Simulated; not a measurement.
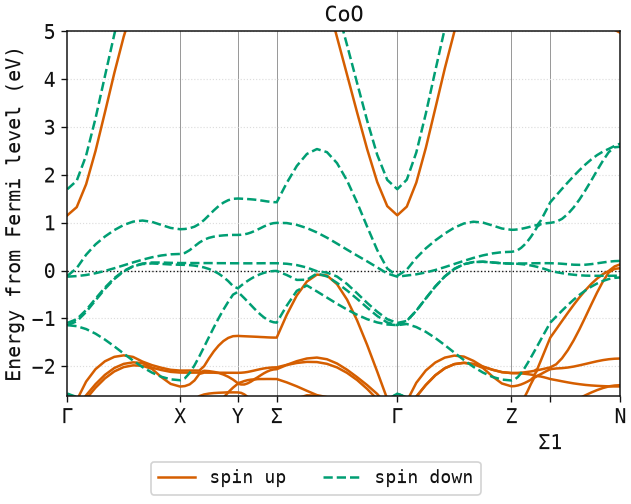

Band structure. Energies are counted from the Fermi level. The path runs straight from each named point to the next.

> Which Bravais lattice do the labels of the path belong to?

A body-centred tetragonal lattice: the path Γ–X–Y–Σ–Γ–Z–Σ1–N runs through the special points of its Brillouin zone.

Structure: CoO, space group I4/mmm (No. 139), 2 atoms in the primitive cell; a = 3.016 Å, c = 4.214 Å (tetragonal axes).

Level of theory: PBEsol, all-electron LAPW, non-relativistic, collinear spin, ferromagnetic start, no spin-orbit coupling, 12×12×12 k mesh, Fermi-Dirac smearing of 0.05 eV.

> Is there a gap at the Fermi level?

A metal: bands cross the Fermi level along this path.

The run ends ferromagnetic, with 2.92 μB a cell. A cell with one magnetic atom can't hold antiferromagnetic order, which such compounds often take. Semilocal functionals often make such compounds metallic where correlation or magnetic order opens a gap, which also shifts bond lengths. The k mesh is thin for a metal, so its Fermi level is uncertain. The cell is at −8 GPa in this functional. Bands are joined in order of energy, so crossings between the computed points show as kinks or gaps. In reduced coordinates of the cell that was run, X is (0, 0, 0.5), Y is (−0.256, 0.256, 0.5), Σ is (−0.378, 0.378, 0.378), Z is (0.5, 0.5, −0.5), Σ1 is (0.378, 0.622, −0.378) and N is (0, 0.5, 0).

Timing: the PBEsol band structure behind this (2 atoms in its input) took 17 s of wall time on 2 threads of AMD EPYC 9R45 (Zen 5), with a peak memory of 0.72 GiB. Command: `dft run input.yaml --threads 2 --pin off --max-ram 6144MiB --backend cpu --events-out ev --progress --plain --runs-dir out`. The host was shared, so the time is rough. The program was a development build.
